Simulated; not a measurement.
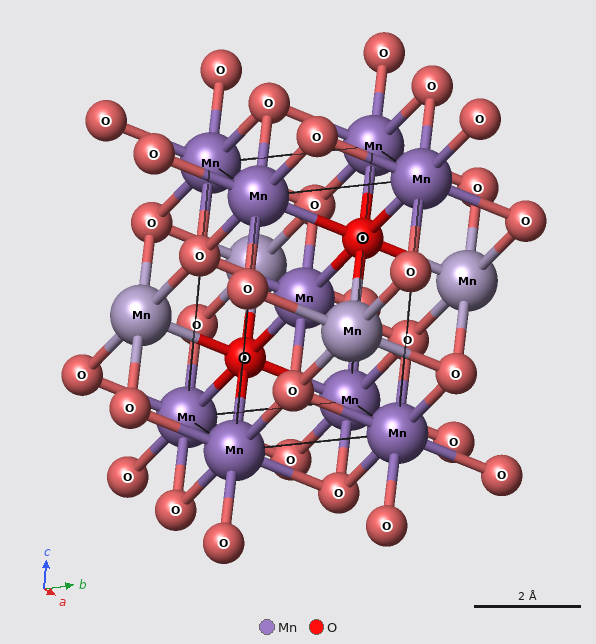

An orthographic ball-and-stick view of the structure, slightly off an axis. Lines trace the edges of the unit cell. Atoms of adjacent cells appear where they bond to atoms in the box, in fainter colours.

MnO, a = 3.210 Å, b = 3.210 Å, c = 5.463 Å, α = 72.92°, β = 72.92°, γ = 60.00°. Strictly the space group is R-3m (No. 166, within 0.01 Å). It is a distorted form of a face-centred cubic structure, space group Fm-3m (No. 225) within 0.25 Å: rock salt (NaCl type). It goes back to a structure as deposited in the Crystallography Open Database. Earlier steps of the study, as a rule a relaxation of our own, may have changed the cell and positions, so they can lie some per cent off the listed ones. The program was used for an electronic-structure calculation on it.

This one geometry was computed with an electronic-structure code (DFT, plane waves, PAW) at six levels of theory: PBE+U (U_eff = 3.90 eV on Mn d), PBE+U (U_eff = 6.00 eV on Mn d), HSE06, PBE+U with spin-orbit coupling (U_eff = 3.90 eV on Mn d), PBE+U (U_eff = 1.00 eV on Mn d) and PBE+U (U_eff = 7.00 eV on Mn d).

**Which level gives the highest pressure at this volume, and what does that say about its equilibrium volume?**

Highest: PBE+U (U_eff = 7.00 eV on Mn d) (4.0 GPa), which points to the largest equilibrium volume. Lowest, with the smallest volume: HSE06 (-7.9 GPa). Levels within 0.5 GPa of each other can't be told apart.

**How does the band gap change with the level of theory?**

PBE+U (U_eff = 1.00 eV on Mn d): a gap of 1.02 eV on the k-mesh; PBE+U with spin-orbit coupling (U_eff = 3.90 eV on Mn d): a gap of 1.59 eV on the k-mesh; PBE+U (U_eff = 3.90 eV on Mn d): a gap of 1.60 eV, indirect; PBE+U (U_eff = 6.00 eV on Mn d): a gap of 1.83 eV on the k-mesh; PBE+U (U_eff = 7.00 eV on Mn d): a gap of 1.90 eV on the k-mesh; HSE06: a gap of 2.73 eV on the k-mesh.

**Collect the results in a table.**

| level | cutoff (eV) | k-mesh of the run's cell | gap (eV) | pressure (GPa) | absolute moment (μB/atom) |
| --- | --- | --- | --- | --- | --- |
| PBE+U (U_eff = 3.90 eV on Mn d) | 420 | 12×12×6 | 1.60 | 0.0 | 2.37 |
| PBE+U (U_eff = 6.00 eV on Mn d) | 420 | 12×12×6 | 1.83 | 2.8 | 2.40 |
| HSE06 | 420 | 6×6×6 | 2.73 | -7.9 | 2.37 |
| PBE+U with spin-orbit coupling (U_eff = 3.90 eV on Mn d) | 420 | 12×12×6 | 1.59 | 0.0 | 2.37 |
| PBE+U (U_eff = 1.00 eV on Mn d) | 420 | 12×12×6 | 1.02 | -4.6 | 2.31 |
| PBE+U (U_eff = 7.00 eV on Mn d) | 420 | 12×12×6 | 1.90 | 4.0 | 2.41 |

Gaps are taken on the k-mesh or band path of each run.

Cost: 6 timed runs behind this (inputs of 4 atoms) took 4.8 to 56 s of wall time each (median 14 s), on 4 threads of Arm Neoverse V2. For example: PBE+U single point (3 runs), 4.8 to 6.1 s each; PBE+U single point with spin-orbit coupling, 49 s; HSE06 single point, 56 s. Launch command: `dft run input.yaml --threads 4 --pin off --max-ram 7168MiB --backend cpu --events-out ev --progress --plain --runs-dir out`. Each time covers all that its run computed. The hosts were shared, so the times are rough. The program was a development build.
